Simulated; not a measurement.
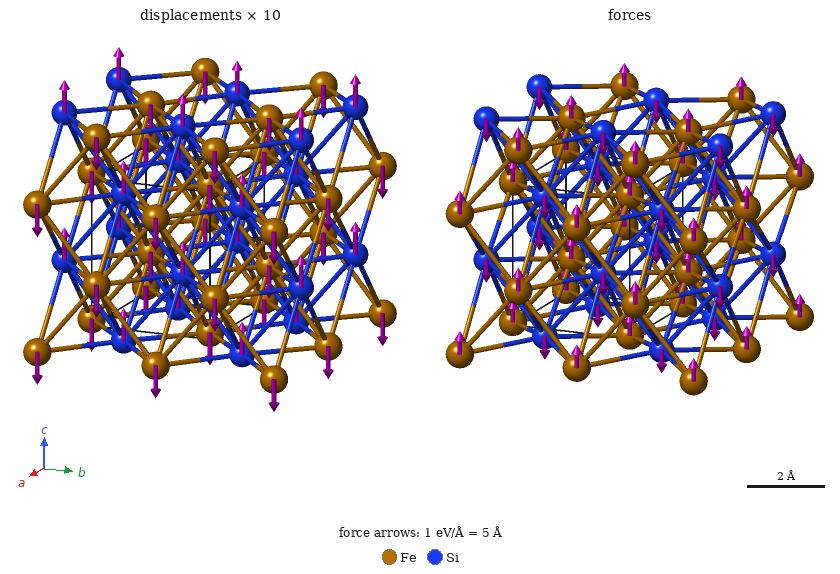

Left: a symmetric starting cell of FeSi (made from another compound by putting Fe in place of Ti), with purple arrows for the displacements applied to it (without the part that the change of the cell carries along). Right: the displaced structure with the computed forces. Besides, the cell is strained by −1.2 % along b, −2.3 % along a, −4.8 % along c (volume −8.1 %). The picture is a ball-and-stick view of the conventional cell (2 times the calculation's cell), repeated 2 × 2 × 2 with one cell outlined, seen slightly off an axis. Lengths and directions refer to the drawn axes.

Method: DFT PBE, scalar-relativistic, plane waves, PAW. Settings: plane-wave cutoff 420 eV; k-point mesh 12 × 16 × 16; occupations gaussian; smearing width 0.1 eV; collinear spin.

Question: How do the forces relate to the distortion?

Answer: Atoms are displaced by 0.09 Å relative to the cell: Fe 0.09 Å along −c, Si 0.09 Å along +c. No relaxation follows. The starting cell wasn't computed here and needn't be at equilibrium, so the pressure needn't be due to the change alone. The pressure is −0.5 GPa (not all of it need come from the change, since the unchanged cell can be under pressure at this level too). The principal stresses (compression positive) are 5.7 GPa along c, 5.1 GPa along b, −12.3 GPa along a. The largest forces, 0.13 eV/Å, act on Fe and Si; on the Fe atom it points along +c. The forces point straight back along the displacements (cosine −1.00). Near-neighbour distances before and after: Fe–Si 2.648 → 2.424 Å, Fe–Fe 2.627 → 2.541 Å, Si–Si 2.627 → 2.541 Å, Fe–Si 2.719 → 2.755 Å. The space group stays Amm2 (No. 38).

Timing: the PBE single point behind this (2 atoms in its input) took 30 s of wall time on one thread (processor not recorded). The command was `dft run input.yaml --threads 1 --pin off --max-ram 1331MiB --backend cpu --events-out ev --progress --plain --runs-dir out`. The program was a development build.
